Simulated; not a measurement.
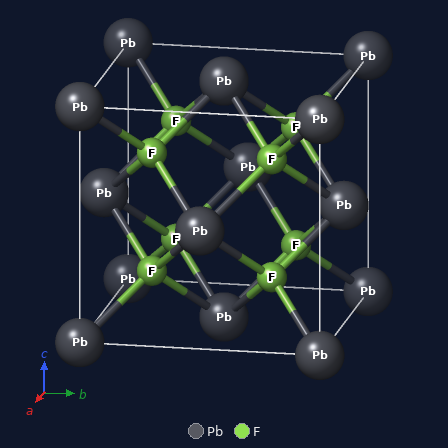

System: PbF₂, space group Fm-3m (No. 225). The picture shows the conventional cell.

Structure:
```
CELL_PARAMETERS angstrom
0.00000 2.96990 2.96990
2.96990 0.00000 2.96990
2.96990 2.96990 0.00000
ATOMIC_POSITIONS crystal
Pb 0.00000 0.00000 0.00000
F 0.25000 0.25000 0.25000
F 0.75000 0.75000 0.75000
```

Input of one of the runs behind the figure:
```
crystal:
  lattice:
    - [0.0, 2.9797166838, 2.9797166838]
    - [2.9797166838, 0.0, 2.9797166838]
    - [2.9797166838, 2.9797166838, 0.0]
  atoms:
    - { symbol: Pb, position: [0.0, 0.0, 0.0] }
    - { symbol: F, position: [0.25, 0.25, 0.25] }
    - { symbol: F, position: [0.75, 0.75, 0.75] }
kpoints:
  mp_grid: { grid: [7, 7, 7] }
  band_path:
    path:
      - [0.0, 0.0, 0.0]
      - [0.5, 0.0, 0.5]
      - [0.625, 0.25, 0.625]
      - [0.375, 0.375, 0.75]
      - [0.0, 0.0, 0.0]
      - [0.5, 0.5, 0.5]
      - [0.5, 0.25, 0.75]
      - [0.5, 0.0, 0.5]
    npoints: 5
scf:
  occupations: { method: fermi_dirac, width: 0.03 }
hamiltonian:
  xc: lda
  pseudopotentials: { kind: all_electron, lapw: { basis_error: 0.0005 } }
output:
  forces: true
  stress: true
  eigenvalues: true
```

Run as:
```bash
dft run input.yaml --threads 1 --pin off --max-ram 4096MiB --backend cpu --events-out ev --progress --plain --runs-dir out
```

Method: periodic Kohn-Sham DFT of a crystal at fixed atoms, scaled to the stated factor times the given cell; pressure positive in compression, energy less spherical unpolarised free atoms. Level: LDA, no spin-orbit coupling.

| setting | value |
| --- | --- |
| method | all-electron LAPW |
| relativity | scalar |
| k mesh | 7×7×7 |
| occupations | Fermi–Dirac |
| smearing width | 0.03 eV |
| basis error target | 0.5 (meV/atom) |
| nucleus | Gaussian |

V(given) is 17.46 Å³/atom.

What does the calculation give for the energy less free atoms and pressure against V/V(given)? The V/V(given) takes the values 0.94, 0.98, 1.01, 1.02, 1.04.

The energy less free atoms rises from −5.3268 eV/atom at V/V(given) 0.94 to −5.2825 eV/atom at 1.04. The pressure falls from −0.288 GPa at V/V(given) 0.94 to −7.142 GPa at 1.04.

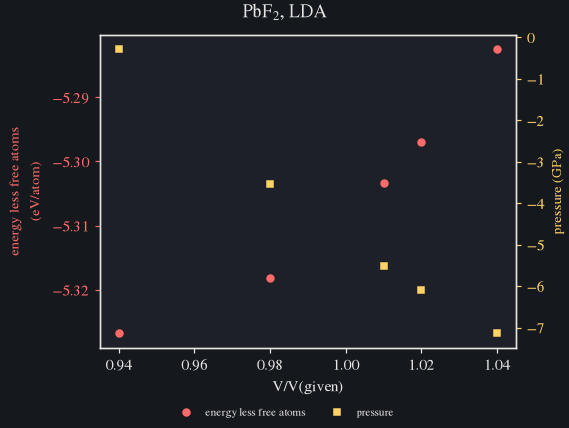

Note: no spin-orbit coupling on heavy atoms; the volumes run don't bracket the minimum of the energy, so any equilibrium value is extrapolated.

Time and hardware: 5 timed runs behind this (inputs of 3 atoms) needed 4.3 to 9.3 s of wall time each (median 9.1 s), on one thread of AMD EPYC 9R45 (Zen 5) or Intel Xeon 6975P-C (Granite Rapids). The hosts were shared with other jobs. The program was a development build.
